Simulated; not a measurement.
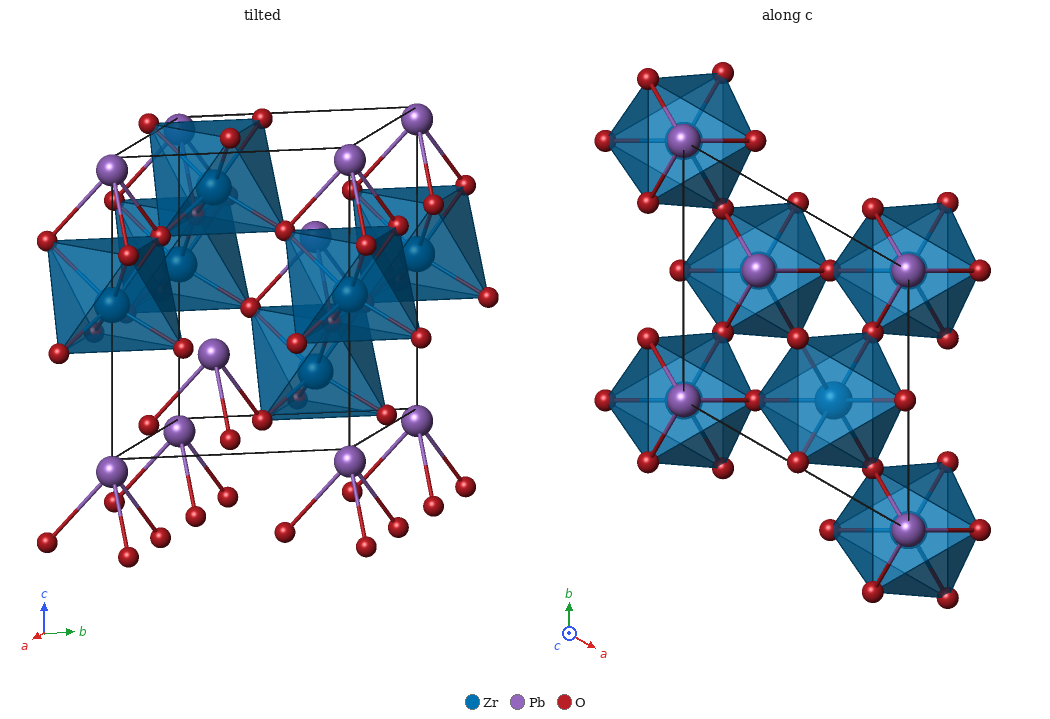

Shown here is a polyhedral view of the crystal, taken slightly off an axis and along the c axis. Atoms at the boundary of the conventional unit cell (the box) are drawn once for each face, edge or corner they touch. Some atoms of the next cells are drawn as well. Cell: a = 5.93 Å, b = 5.93 Å, c = 7.41 Å, α = 90.00°, β = 90.00°, γ = 120.00°.

The cell started as a structure as deposited in the Crystallography Open Database. Earlier steps of the study may have refined or changed the cell and positions. A calculation with the program used it as input.

What is this?

Answer. The material is ZrPbO$_{3}$. Its lattice is rhombohedral (trigonal R), its space group R3m (No. 160). It has 15 atoms to the cell (3 Zr, 3 Pb, 9 O). The polyhedra are ZrO6 octahedra; they share corners. Each Zr atom is coordinated by six O in a distorted octahedral arrangement at about 2.0 to 2.2 Å. About every Pb there are three O in a trigonal pyramidal arrangement at about 2.4 Å. The coordination shell of O holds two Zr and one Pb (about 2.0 to 2.2 Å to Zr, 2.4 Å to Pb). Some metal-metal contacts may not be counted. The bonds build a three-dimensional framework.

Method used: unnamed code, DFT r2SCAN, scalar-relativistic, plane waves, PAW. It ran with wavefunction cutoff 500 eV, k-points about 0.25 Å⁻¹ apart, Gaussian smearing of 0.02 eV, no spin polarisation.

Metal or not?

Answer. An insulator at this level, with a gap of 3.54 eV, direct.

How charged are the atoms, by the Bader scheme?

Answer. Zr +2.66 e; Pb +1.37 e; O -1.34 e.

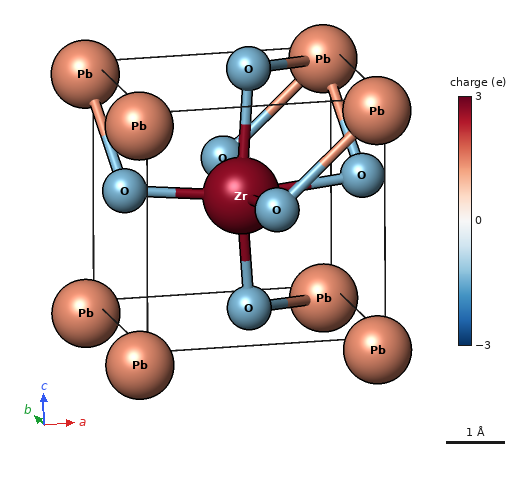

The atoms coloured by those charges. The run's cell of 5 atoms is drawn, so axes and origin can differ from the first picture.

Is this the optimised geometry for these settings?

Answer. No. The largest force is 0.24 eV/Å, on Pb. The pressure is -3.2 GPa, so the cell would contract.

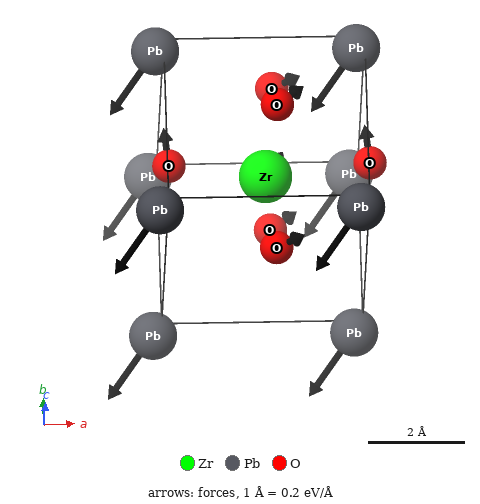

The forces as arrows. The run's cell of 5 atoms is drawn, so axes and origin can differ from the first picture.

Run time: the r2SCAN single point behind this (5 atoms in its input) needed 99 s on one thread of Arm Neoverse V2, with a peak memory of 0.54 GiB. Command: `dft run input.yaml --threads 1 --pin off --max-ram 2560MiB --backend cpu --events-out ev --progress --plain --runs-dir out`. The host was shared with other jobs. The program was a development build.
